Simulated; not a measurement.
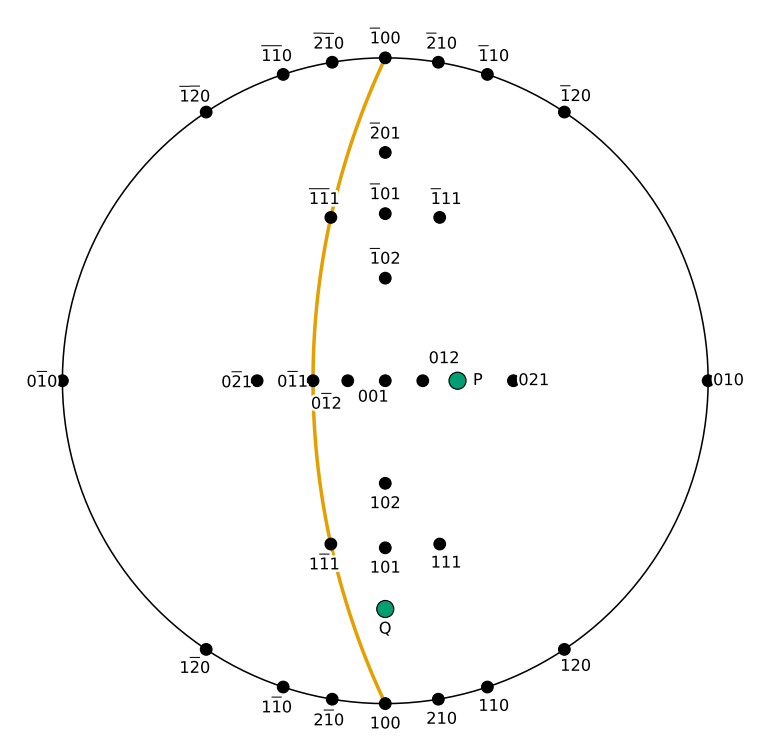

Crystal: AlGa5N6, the end point of a relaxation with the program, DFT PBE, scalar-relativistic, plane waves, PAW. Stereographic projection of plane normals (upper hemisphere) centred on (0 0 1). The drawing is computed from the coordinates (standard cell, symmetry found to 0.002 Å).

a = 3.199 Å, b = 9.599 Å, c = 4.522 Å, α = 90.00°, β = 90.00°, γ = 90.00°.

Index the poles marked P, Q.

P is (0 1 1), 25.2° from the centre; Q is (2 0 1), 70.5° from the centre.

Which zone does the coloured great circle trace?

The zone [0 1 1]: its poles satisfy k + l = 0.

What is the angle between the normals of (2 0 1) and (−1 −1 0), and what are their d_hkl = 1/|g|?

153.4°; d = 1.508 Å and 3.035 Å.

Time and hardware: a run of the PBE cell relaxation behind this (12 atoms in its input) took 40 s of wall time on 4 threads of Intel Xeon 6975P-C (Granite Rapids), with a peak memory of 0.8 GiB. The host was shared, and the program was a development build.
